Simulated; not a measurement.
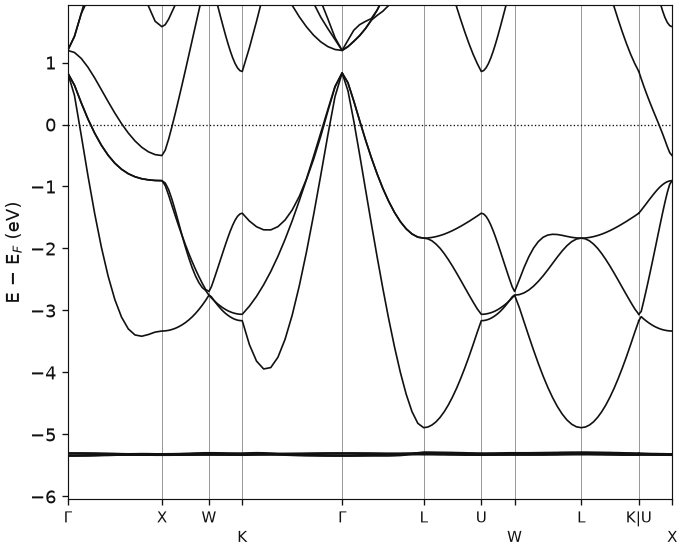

Band structure. Energies are counted from the Fermi level.

> Which system does the plot belong to?
A. CdI2-type VSe₂, space group P-3m1 (No. 164), 3 atoms in the cell (a = 3.355 Å, c = 6.134 Å (hexagonal axes)); LDA
B. rocksalt LuSb, space group Fm-3m (No. 225), 2 atoms in the primitive cell (cubic a = 6.079 Å); PBEsol
C. hcp Y, space group P6_3/mmc, 2 atoms in the cell (a = 3.647 Å, c = 5.731 Å (hexagonal axes)); r2SCAN

B. A metal: 4 bands cross the Fermi level along this path. Bands cross the Fermi level on Γ–X, X–W, K–Γ, Γ–L and U–X, and not on W–K, L–U, U–W, W–L and L–K. A face-centred cubic lattice: the path Γ–X–W–K–Γ–L–U–W–L–K|U–X runs through the special points of its Brillouin zone.

Method: PBEsol, built-in PAW, no spin polarisation, no spin-orbit coupling, 8×8×8 k mesh, 420 eV cutoff, Fermi-Dirac smearing of 0.05 eV.

Spin-orbit coupling is left out, which matters for Lu and Sb. The PAW data sets were made with another functional. Semilocal functionals put the filled 4f levels of Lu too high. The cell is a database's computed one.

Wall-clock times: PBEsol band structure (2 atoms), 5 s on 2 threads of Arm Neoverse V2; r2SCAN band structure (2 atoms), 9 s on one thread of Arm Neoverse V2; LDA band structure (3 atoms), 13 s on 2 threads of AMD EPYC 7R43 (Zen 3). Each time covers all that its run computed. The hosts were shared, so the times are rough. The program was a development build.
